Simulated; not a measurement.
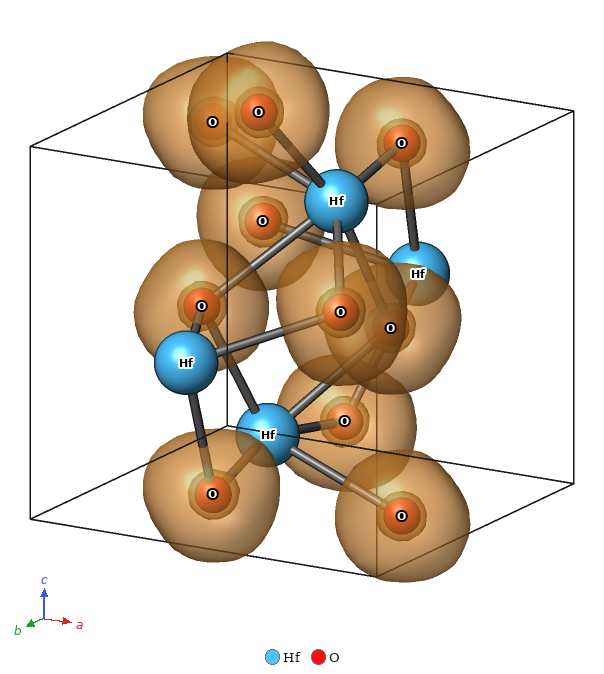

HfO₂. Isosurface of the ELF at 0.65 (orange), seen at an oblique angle. Only the valence region is drawn (cores and ρ < 0.01 e/Å³ removed). Sticks mark near contacts.

Space group Pca2₁; a cell that goes back to a database of computed crystals (as listed there, or changed since), not necessarily the ambient phase; computed pressure about 15 GPa in this cell.

Method: Kohn-Sham DFT of a periodic cell, RPBE, built-in PAW.

In a PAW calculation such maps are meaningful between the atoms, not at the nuclei.

### What do the ELF domains correspond to?

The surface consists of eight regions wrapped around O (the valence shell of each), counted in one cell of 12 atoms. Regions shared between cells count once. Profiles from the grid: Hf–O (2.02 Å): the ELF peaks at about 0.85 in the valence shell of O, 0.6 Å from its nucleus, and drops to about 0.20 between the two atoms: no localised pair shows between them. Hf–O (2.11 Å): the ELF peaks at about 0.85 in the valence shell of O, 0.6 Å from its nucleus, and drops to about 0.20 between the two atoms: no shared electron pair shows on this line.

### Does the calculation make it a metal, or give it a gap?

It is gapped, with a Kohn–Sham gap of 4.6 eV on the k-point mesh, an upper bound to the gap of this method.

Run time: the RPBE band structure behind this (12 atoms in its input) took 44 s (wall time) on 4 threads of Arm Neoverse V2, with a peak memory of 1.3 GiB. Launch command: `dft run input.yaml --threads 4 --pin off --max-ram 11264MiB --backend cpu --events-out ev --progress --plain --runs-dir out`. The host was shared with other jobs. The program was a development build.
